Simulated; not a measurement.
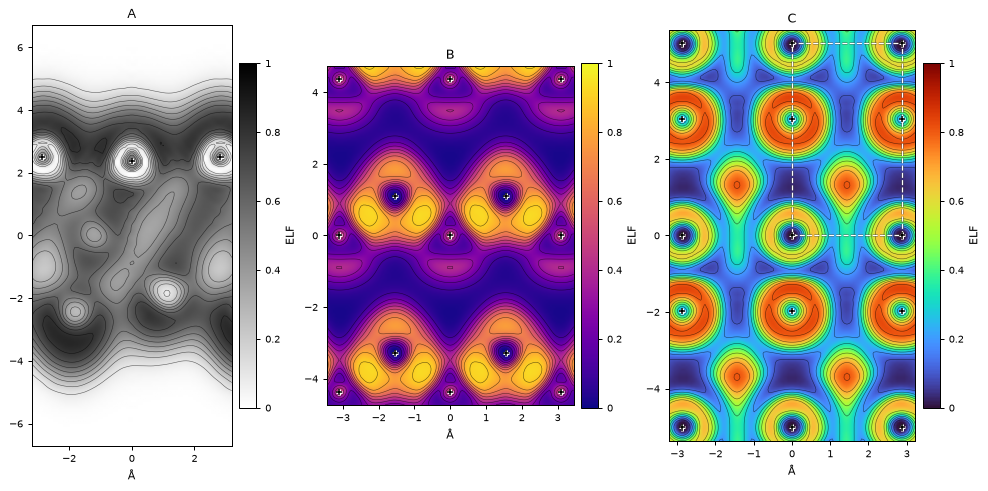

The ELF of 3 systems, each on a plane through atoms (crosses mark nuclei in the plane).

The calculation used DFT PBE, scalar-relativistic, plane waves, PAW.

System 1: TiO, the (11̄0) plane of the conventional cell. Space group P-62m; a cell that goes back to a database of computed crystals (as listed there, or changed since), not necessarily the ambient phase; computed without spin polarisation.

System 2: Al (slab), the (100) plane of the calculation cell, a cut from vacuum to vacuum. Not relaxed (largest force 0.7 eV/Å).

```
CELL_PARAMETERS angstrom
5.29313 0.00000 0.00000
0.00000 5.68022 0.00000
0.00000 0.00000 28.29709
ATOMIC_POSITIONS crystal
Al 0.89487 0.20802 0.56057
Al 0.38414 0.34246 0.58340
Al 0.88564 0.68811 0.58331
Al 0.39616 0.82223 0.56047
Al 0.64518 0.09158 0.64794
Al 0.06410 0.42744 0.65701
Al 0.56380 0.60707 0.65678
Al 0.14515 0.94312 0.64736
Al 0.28067 0.14924 0.73263
Al 0.75501 0.38436 0.73712
Al 0.25675 0.64703 0.73723
Al 0.78184 0.88156 0.73260
```

System 3: SiC, the (11̄0) plane of the calculation cell. Space group F-43m.

```
Si C
1.0
    -4.37973    4.37973    0.00000
    -4.37973    0.00000    4.37973
     0.00000    4.37973    4.37973
Si C
8 8
Direct
  0.50000 0.50000 0.00000
  0.00000 0.50000 0.00000
  0.50000 0.00000 0.00000
  0.50000 0.50000 0.50000
  0.00000 0.00000 0.00000
  0.00000 0.50000 0.50000
  0.50000 0.00000 0.50000
  0.00000 0.00000 0.50000
  0.62500 0.62500 0.12500
  0.12500 0.62500 0.12500
  0.62500 0.12500 0.12500
  0.62500 0.62500 0.62500
  0.12500 0.12500 0.12500
  0.12500 0.62500 0.62500
  0.62500 0.12500 0.62500
  0.12500 0.12500 0.62500
```

### Which map belongs to which system?

Panel A is system 2, Al: the plane holds Al. Al–Al (2.86 Å): the ELF peaks at about 0.80 between the atoms. Panel B is system 3, SiC: the plane holds Si and C. Si–C (1.90 Å): the ELF peaks at about 0.95 between the atoms: a shared electron pair. Panel C is system 1, TiO: the plane holds Ti and O. Ti–O (1.97 Å): the ELF peaks at about 0.85 in the valence shell of O, 0.6 Å from its nucleus, and is about 0.20 at the midpoint; no shared electron pair shows on this line.

Wall time of the runs: PBE single point (2 runs, 12 to 16 atoms), 6.1 to 14 s each on 2 to 4 threads; PBE cell relaxation (6 atoms), 3.1 min on 2 threads. They ran on various Intel Xeon processors. Launch command of the longest: `dft run input.yaml --threads 2 --pin off --max-ram 5120MiB --backend cpu --events-out ev --progress --plain --runs-dir out`. This isn't a like-for-like benchmark. The hosts were shared, so the times are rough. The program was a development build.
